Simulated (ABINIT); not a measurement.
## Geometry relaxation of AlP (part 2 of 2)

AlP (4 atoms in the cell); Kohn-Sham DFT of a periodic cell, PBEsol, JTH PAW PBE v2.0, no spin polarisation (ABINIT 10.8.3); cutoff 544.23 eV, 8×8×4 k-mesh, fermi-dirac of 0.05 eV. The structure derives from a Materials Project entry.

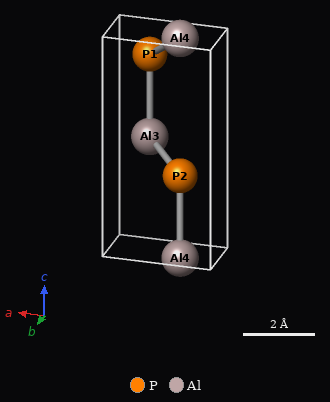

**Figure 1.** The geometry at step 1 of the log (ball-and-stick view of the cell of the calculation, seen at an oblique angle; atoms are numbered from 1 in the order of the input).

What the program printed, continued:
```
 Cartesian coordinates (xcart) [bohr]
  3.65085525764348E+00  2.10782226580906E+00  1.04859414043196E+01
 -6.29984048626724E-11  4.21564453161812E+00  4.49349291015936E+00
  3.65085525764348E+00  2.10782226580906E+00  5.99329195462113E+00
 -6.29984048626724E-11  4.21564453161812E+00  8.43460460845448E-04
 Reduced coordinates (xred)
  6.66666666666667E-01  3.33333333333333E-01  8.74929623052942E-01
  3.33333333333333E-01  6.66666666666666E-01  3.74929623052942E-01
  6.66666666666667E-01  3.33333333333333E-01  5.00070376947058E-01
  3.33333333333333E-01  6.66666666666666E-01  7.03769470582360E-05
 Cartesian forces (fcart) [Ha/bohr]; max,rms= 1.24758E-05 7.20291E-06 (free atoms)
 -4.27289588321835E-29 -1.79122120729892E-29 -1.24758124296288E-05
  5.81063422467156E-29 -7.61295002927032E-29 -1.24758124296288E-05
 -2.56589828638270E-29  5.73960086191452E-29  1.24758124296288E-05
  1.02815994492949E-29  3.66457037465471E-29  1.24758124296288E-05
 Gradient of E wrt nuclear positions in reduced coordinates (gred)
  3.11994488014910E-28 -4.27299656994714E-29  1.49521326814711E-04
 -4.24275690191367E-28  6.93540212506806E-28  1.49521326814711E-04
  1.87354464989990E-28 -4.56618987305429E-28 -1.49521326814711E-04
 -7.50732628135329E-29 -1.94191259501906E-28 -1.49521326814711E-04
 Scale of Primitive Cell (acell) [bohr]
  7.30171051534997E+00  7.30171051544411E+00  1.19848969883206E+01
 Real space primitive translations (rprimd) [bohr]
  7.30171051534997E+00  0.00000000000000E+00  0.00000000000000E+00
 -3.65085525776948E+00  6.32346679742718E+00  0.00000000000000E+00
  0.00000000000000E+00  0.00000000000000E+00  1.19848969883206E+01
 Unitary Cell Volume (ucvol) [Bohr^3]=  5.53368149970724E+02
 Angles (23,13,12)= [degrees]
  9.00000000000000E+01  9.00000000000000E+01  1.20000000000430E+02
 Lengths [Bohr]
  7.30171051534997E+00  7.30171051544411E+00  1.19848969883206E+01
 Stress tensor in cartesian coordinates (strten) [Ha/bohr^3]
 -2.61909524108356E-06 -5.04875055280781E-15  0.00000000000000E+00
 -5.04875055280781E-15 -2.61909523529804E-06  0.00000000000000E+00
  0.00000000000000E+00  0.00000000000000E+00 -2.68530550854830E-06
 Total energy (etotal) [Ha]= -1.76055264314354E+01

 Difference of energy with previous step (new-old):
           Absolute (Ha)=-5.79841E-07
           Relative     =-3.29352E-08

--- Iteration: ( 3/60) Internal Cycle: (1/1)
--------------------------------------------------------------------------------

---SELF-CONSISTENT-FIELD CONVERGENCE--------------------------------------------

--- !BeginCycle
iteration_state: {dtset: 1, itime: 3, icycle: 1, }
solver: {iscf: 17, nstep: 100, nline: 4, wfoptalg: 10, }
tolerances: {tolvrs: 1.00E-09, }
...

     iter   Etot(hartree)      deltaE(h)  residm     nres2
 ETOT  1  -17.605527093296    -1.761E+01 1.453E-07 2.405E-04
 ETOT  2  -17.605527065773     2.752E-08 1.266E-08 1.223E-05
 ETOT  3  -17.605527073173    -7.400E-09 3.025E-09 2.039E-06
 ETOT  4  -17.605527081742    -8.569E-09 2.698E-09 1.217E-07
 ETOT  5  -17.605527083169    -1.427E-09 1.022E-09 1.562E-08
 ETOT  6  -17.605527083411    -2.423E-10 8.798E-10 3.783E-10

 At SCF step    6       nres2   =  3.78E-10 < tolvrs=  1.00E-09 =>converged.

 Cartesian components of stress tensor (hartree/bohr^3)
  sigma(1 1)=  3.26882763E-08  sigma(3 2)=  0.00000000E+00
  sigma(2 2)=  3.26882820E-08  sigma(3 1)=  0.00000000E+00
  sigma(3 3)= -6.86133637E-08  sigma(2 1)= -5.00010877E-15

--- !ResultsGS
iteration_state: {dtset: 1, itime: 3, icycle: 1, }
comment   : Summary of ground state results
lattice_vectors:
- [  7.3038612,   0.0000000,   0.0000000, ]
- [ -3.6519306,   6.3253294,   0.0000000, ]
- [  0.0000000,   0.0000000,  11.9885163, ]
lattice_lengths: [   7.30386,    7.30386,   11.98852, ]
lattice_angles: [ 90.000,  90.000, 120.000, ] # degrees, (23, 13, 12)
lattice_volume:   5.5386139E+02
convergence: {deltae: -2.423E-10, res2:  3.783E-10, residm:  8.798E-10, diffor: null, }
etotal    :  -1.76055271E+01
entropy   :   0.00000000E+00
fermie    :   2.29389330E-01
cartesian_stress_tensor: # hartree/bohr^3
- [  3.26882763E-08,  -5.00010877E-15,   0.00000000E+00, ]
- [ -5.00010877E-15,   3.26882820E-08,   0.00000000E+00, ]
- [  0.00000000E+00,   0.00000000E+00,  -6.86133637E-08, ]
pressure_GPa:   3.1743E-05
xred      :
- [  6.6667E-01,   3.3333E-01,   8.7493E-01,  P]
- [  3.3333E-01,   6.6667E-01,   3.7493E-01,  P]
- [  6.6667E-01,   3.3333E-01,   5.0007E-01, Al]
- [  3.3333E-01,   6.6667E-01,   7.4279E-05, Al]
cartesian_forces: # hartree/bohr
- [ -1.74249696E-29,   5.26295602E-29,  -1.51624691E-06, ]
- [  2.86575946E-29,   2.60237794E-29,  -1.51624691E-06, ]
- [ -3.02416827E-30,  -4.08232450E-29,   1.51624691E-06, ]
- [ -8.20845674E-30,  -3.78300946E-29,   1.51624691E-06, ]
force_length_stats: {min:   1.51624691E-06, max:   1.51624691E-06, mean:   1.51624691E-06, }
...

 Integrated electronic density in atomic spheres:
 ------------------------------------------------
 Atom  Sphere_radius  Integrated_density
    1        1.60765          1.59928158
    2        1.60765          1.58867718
    3        1.90363          0.75940227
    4        1.90363          0.75191218

---OUTPUT-----------------------------------------------------------------------

 Cartesian coordinates (xcart) [bohr]
  3.65193060559486E+00  2.10844311823827E+00  1.04890612940766E+01
 -6.30155765906911E-11  4.21688623647653E+00  4.49480312752053E+00
  3.65193060559486E+00  2.10844311823827E+00  5.99514866395263E+00
 -6.30155765906911E-11  4.21688623647653E+00  8.90497396537968E-04
 Reduced coordinates (xred)
  6.66666666666667E-01  3.33333333333333E-01  8.74925720800490E-01
  3.33333333333333E-01  6.66666666666666E-01  3.74925720800490E-01
  6.66666666666667E-01  3.33333333333333E-01  5.00074279199510E-01
  3.33333333333333E-01  6.66666666666666E-01  7.42791995101531E-05
 Cartesian forces (fcart) [Ha/bohr]; max,rms= 1.51625E-06 8.75406E-07 (free atoms)
 -1.74249695735700E-29  5.26295601909618E-29 -1.51624691360956E-06
  2.86575945879374E-29  2.60237793682837E-29 -1.51624691360956E-06
 -3.02416827309892E-30 -4.08232449508984E-29  1.51624691360956E-06
 -8.20845674126849E-30 -3.78300946083471E-29  1.51624691360956E-06
 Gradient of E wrt nuclear positions in reduced coordinates (gred)
  1.27269559375657E-28 -3.96534081691095E-28  1.81775508888392E-05
 -2.09311093518642E-28 -5.99534287967969E-29  1.81775508888392E-05
  2.20881053461883E-29  2.47176416969250E-28 -1.81775508888392E-05
  5.99534287967969E-29  2.09311093518642E-28 -1.81775508888392E-05
 Scale of Primitive Cell (acell) [bohr]
  7.30386121125273E+00  7.30386121134689E+00  1.19885163331122E+01
 Real space primitive translations (rprimd) [bohr]
  7.30386121125273E+00  0.00000000000000E+00  0.00000000000000E+00
 -3.65193060572089E+00  6.32532935471480E+00  0.00000000000000E+00
  0.00000000000000E+00  0.00000000000000E+00  1.19885163331122E+01
 Unitary Cell Volume (ucvol) [Bohr^3]=  5.53861394977592E+02
 Angles (23,13,12)= [degrees]
  9.00000000000000E+01  9.00000000000000E+01  1.20000000000430E+02
 Lengths [Bohr]
  7.30386121125273E+00  7.30386121134689E+00  1.19885163331122E+01
 Stress tensor in cartesian coordinates (strten) [Ha/bohr^3]
  3.26882762987637E-08 -5.00010877266104E-15  0.00000000000000E+00
 -5.00010877266104E-15  3.26882820286638E-08  0.00000000000000E+00
  0.00000000000000E+00  0.00000000000000E+00 -6.86133637220498E-08
 Total energy (etotal) [Ha]= -1.76055270834113E+01

 Difference of energy with previous step (new-old):
           Absolute (Ha)=-6.51976E-07
           Relative     =-3.70325E-08

 At Broyd/MD step   3, gradients are converged :
  max grad (force/stress) = 6.8613E-06 < tolmxf= 2.0000E-04 ha/bohr (free atoms)

================================================================================

 ----iterations are completed or convergence reached----

 Mean square residual over all n,k,spin=   49.580E-13; max=  87.976E-11
 reduced coordinates (array xred) for    4 atoms
       0.666666666667      0.333333333333      0.874925720800
       0.333333333333      0.666666666667      0.374925720800
       0.666666666667      0.333333333333      0.500074279200
       0.333333333333      0.666666666667      0.000074279200
 rms dE/dt=  1.1833E-05; max dE/dt=  2.7647E-05; dE/dt below (all hartree)
    1       0.000000000000     -0.000000000000      0.000027646505
    2      -0.000000000000     -0.000000000000      0.000027646505
    3      -0.000000000000     -0.000000000000     -0.000008708597
    4       0.000000000000     -0.000000000000     -0.000008708597

 cartesian coordinates (angstrom) at end:
    1      1.93251845096895     1.11574004790002     5.55057219682450
    2     -0.00000000003335     2.23148009580004     2.37854738096576
    3      1.93251845096895     1.11574004790002     3.17249604678704
    4     -0.00000000003335     2.23148009580004     0.00047123092830

 cartesian forces (hartree/bohr) at end:
    1     -0.00000000000000     0.00000000000000    -0.00000151624691
    2      0.00000000000000     0.00000000000000    -0.00000151624691
    3     -0.00000000000000    -0.00000000000000     0.00000151624691
    4     -0.00000000000000    -0.00000000000000     0.00000151624691
 frms,max,avg= 8.7540556E-07 1.5162469E-06   0.000E+00  0.000E+00 -7.898E-07 h/b

 cartesian forces (eV/Angstrom) at end:
    1     -0.00000000000000     0.00000000000000    -0.00007796855116
    2      0.00000000000000     0.00000000000000    -0.00007796855116
    3     -0.00000000000000    -0.00000000000000     0.00007796855116
    4     -0.00000000000000    -0.00000000000000     0.00007796855116
 frms,max,avg= 4.5015164E-05 7.7968551E-05   0.000E+00  0.000E+00 -4.061E-05 e/A
 length scales=  7.303861211253  7.303861211347 11.988516333112 bohr
              =  3.865036901971  3.865036902021  6.344049631717 angstroms
 Fermi (or HOMO) energy (hartree) =   0.22939   Average Vxc (hartree)=  -0.33830
 Eigenvalues (hartree) for nkpt=  30  k points:
 kpt#   1, nband= 12, wtk=  0.00391, kpt=  0.0000  0.0000  0.0000 (reduced coord)
  -0.23038   -0.16856   -0.01231    0.16164    0.16164    0.19186    0.19606    0.19606
   0.28103    0.31145    0.34944    0.34944
      occupation numbers for kpt#   1
   2.00000    2.00000    2.00000    2.00000    2.00000    2.00000    2.00000    2.00000
   0.00000    0.00000    0.00000    0.00000
 prteigrs : prtvol=0 or 1, do not print more k-points.

--- !EnergyTerms
iteration_state     : {dtset: 1, itime: 3, icycle: 1, }
comment             : Components of total free energy in Hartree
kinetic             :  6.70692859557445E+00
hartree             :  1.84478301283600E+00
xc                  : -6.61006719719489E+00
Ewald energy        : -1.73688339522662E+01
psp_core            : -1.85341078774767E-01
local_psp           : -7.00970380230306E+00
PAW spherical_terms :  5.01669304411396E+00
internal            : -1.76055413780145E+01
'-kT*entropy'       : -2.08288142519309E-11
total_energy        : -1.76055413780353E+01
total_energy_eV     : -4.79071186507320E+02
...

--- !EnergyTermsDC
iteration_state     : {dtset: 1, itime: 3, icycle: 1, }
comment             : '"Double-counting" decomposition of free energy'
band_energy         :  4.58584532399835E-01
Ewald energy        : -1.73688339522662E+01
psp_core            : -1.85341078774767E-01
xc_dc               : -1.44337744316450E+00
PAW spherical_terms :  9.33440858415209E-01
internal            : -1.76055270833904E+01
'-kT*entropy'       : -2.08288142519309E-11
total_energy_dc     : -1.76055270834113E+01
total_energy_dc_eV  : -4.79070797530783E+02
...

--- !EnergyTermsWithPAWCore
iteration_state     : {dtset: 1, itime: 3, icycle: 1, }
comment             : 'Components of total free energy, including PAW core contributions'
Total energy        : -1.16782357202037E+03
Total energy DC     : -1.16782355772574E+03
Total energy (eV)   : -3.17780982854074E+04
Total energy DC (eV): -3.17780978964309E+04
...

 rms coord change=  3.0479E-06   atom, delta coord (reduced):
     1        0.000000000000      0.000000000000     -0.000005279200
     2        0.000000000000      0.000000000000     -0.000005279200
     3        0.000000000000      0.000000000000      0.000005279200
     4        0.000000000000      0.000000000000      0.000005279200

 Cartesian components of stress tensor (hartree/bohr^3)
  sigma(1 1)=  3.26882763E-08  sigma(3 2)=  0.00000000E+00
  sigma(2 2)=  3.26882820E-08  sigma(3 1)=  0.00000000E+00
  sigma(3 3)= -6.86133637E-08  sigma(2 1)= -5.00010877E-15

-Cartesian components of stress tensor (GPa)         [Pressure=  3.1743E-05 GPa]
- sigma(1 1)=  9.61722292E-04  sigma(3 2)=  0.00000000E+00
- sigma(2 2)=  9.61722461E-04  sigma(3 1)=  0.00000000E+00
- sigma(3 3)= -2.01867486E-03  sigma(2 1)= -1.47108279E-10

== END DATASET(S) ==============================================================
================================================================================

 -outvars: echo values of variables after computation  --------
            acell      7.3038612113E+00  7.3038612113E+00  1.1988516333E+01 Bohr
           etotal     -1.7605527083E+01
            fcart     -1.7424969574E-29  5.2629560191E-29 -1.5162469136E-06
                       2.8657594588E-29  2.6023779368E-29 -1.5162469136E-06
                      -3.0241682731E-30 -4.0823244951E-29  1.5162469136E-06
                      -8.2084567413E-30 -3.7830094608E-29  1.5162469136E-06
            rprim      1.0000000000E+00  0.0000000000E+00  0.0000000000E+00
                      -5.0000000001E-01  8.6602540378E-01  0.0000000000E+00
                       0.0000000000E+00  0.0000000000E+00  1.0000000000E+00
           strten      3.2688276299E-08  3.2688282029E-08 -6.8613363722E-08
                       0.0000000000E+00  0.0000000000E+00 -5.0001087727E-15
           xangst      1.9325184510E+00  1.1157400479E+00  5.5505721968E+00
                      -3.3346407041E-11  2.2314800958E+00  2.3785473810E+00
                       1.9325184510E+00  1.1157400479E+00  3.1724960468E+00
                      -3.3346407041E-11  2.2314800958E+00  4.7123092830E-04
             xred      6.6666666667E-01  3.3333333333E-01  8.7492572080E-01
                       3.3333333333E-01  6.6666666667E-01  3.7492572080E-01
                       6.6666666667E-01  3.3333333333E-01  5.0007427920E-01
                       3.3333333333E-01  6.6666666667E-01  7.4279199510E-05
 Calculation completed.
```

Trajectory as extended XYZ (Å, eV, eV/Å), 3 frames, from step=0 to step=2:
```
4
Lattice="3.8635 0.0000 0.0000 -1.9317 3.3459 0.0000 0.0000 0.0000 6.3414" Properties=species:S:1:pos:R:3:forces:R:3 step=0 energy=-479.07076
P     1.9317    1.1153    5.5483    0.0000   0.0000  -0.0008
P     0.0000    2.2306    2.3776    0.0000   0.0000  -0.0008
Al    1.9317    1.1153    3.1712    0.0000   0.0000   0.0008
Al    0.0000    2.2306    0.0004    0.0000   0.0000   0.0008
4
Lattice="3.8639 0.0000 0.0000 -1.9319 3.3462 0.0000 0.0000 0.0000 6.3421" Properties=species:S:1:pos:R:3:forces:R:3 step=1 energy=-479.07078
P     1.9319    1.1154    5.5489    0.0000   0.0000  -0.0006
P     0.0000    2.2308    2.3779    0.0000   0.0000  -0.0006
Al    1.9319    1.1154    3.1715    0.0000   0.0000   0.0006
Al    0.0000    2.2308    0.0004    0.0000   0.0000   0.0006
4
Lattice="3.8650 0.0000 0.0000 -1.9325 3.3472 0.0000 0.0000 0.0000 6.3441" Properties=species:S:1:pos:R:3:forces:R:3 step=2 energy=-479.07080
P     1.9325    1.1157    5.5506    0.0000   0.0000  -0.0001
P     0.0000    2.2315    2.3785    0.0000   0.0000  -0.0001
Al    1.9325    1.1157    3.1725    0.0000   0.0000   0.0001
Al    0.0000    2.2315    0.0005    0.0000   0.0000   0.0001
```

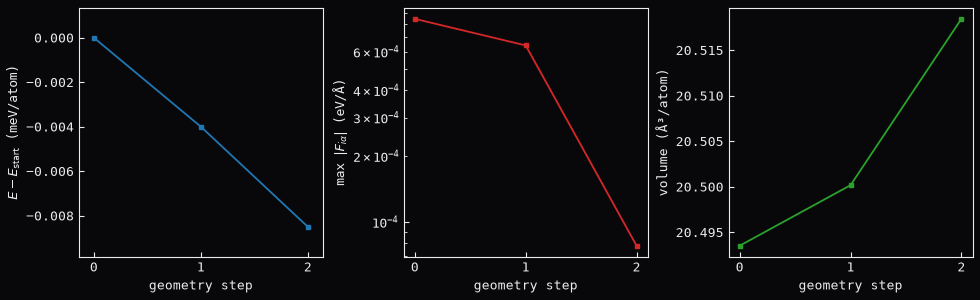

**Figure 2.** Progress of the relaxation, step by step (steps are counted from 0). No atom moves by more than 0.005 Å relative to the cell. The volume changes by +0.1 %, with a = b 3.863 → 3.865 Å (0.0 %), c 6.341 → 6.344 Å (0.0 %). The space group stays P6_3mc (No. 186). The energy falls by next to nothing (0.0 meV per atom) in 2 geometry steps. Largest force component: 0.00085 eV/Å at the start, under 0.0001 eV/Å at the end. (Atoms are counted from 1 in the order of the input.)

This output came from the following input.

The input:
```
# Pseudopotentials
pp_dirpath "./"
pseudos "P.GGA_PBE-JTH.xml, Al.GGA_PBE-JTH.xml"

# Structure
acell 3*1.0 Angstrom
rprim
     3.8634827889     0.0000000000     0.0000000000
    -1.9317413945     3.3458742423     0.0000000000
     0.0000000000     0.0000000000     6.3414431500
ntypat 2
znucl 15 13
natom 4
typat 1 1 2 2
xred
     0.6666666667     0.3333333333     0.8749310000
     0.3333333333     0.6666666667     0.3749310000
     0.6666666667     0.3333333333     0.5000690000
     0.3333333333     0.6666666667     0.0000690000
chkprim 0
chksymtnons 0
tolsym 1.0e-6

# Plane-wave basis
ecut 20.0
pawecutdg 40.0
pawxcdev 0

# k points
kptopt 1
ngkpt 8 8 4
nshiftk 1
shiftk 0.0 0.0 0.0

# Exchange and correlation
ixc -116133

# Bands and occupations
nband 12
occopt 3
tsmear 0.05 eV

# SCF cycle
nstep 100
tolvrs 1.0e-9

# Output
iomode 3
prtwf 0
prtden 0
prteig 0
prtebands 0

# Relaxation
ionmov 2
ntime 60
tolmxf 0.0002
optcell 2
dilatmx 1.08
ecutsm 0.5
```

Run as:
```bash
abinit run.abi > log 2>&1
```

Results in brief:

- outcome: converged
- space group (tolerance 0.01 Å): P6₃mc (186)
- electrons treated: 16
- free energy: −479.0708 eV
- Fermi energy: 6.242 eV
- gap on the k-point mesh: 1.82 eV
- pressure: 0.00 GPa
- final volume: 82.07 Å³
- largest force (length of the vector) at the end: under 0.001 eV/Å
- final cell: a = 3.865 Å, b = 3.865 Å, c = 6.344 Å, α = 90.00°, β = 90.00°, γ = 120.00°
- hardware: 1 thread of AMD EPYC (Zen 3), 64 GiB of memory available, shared host
- wall time: 91 s
- peak memory: 0.14 GiB
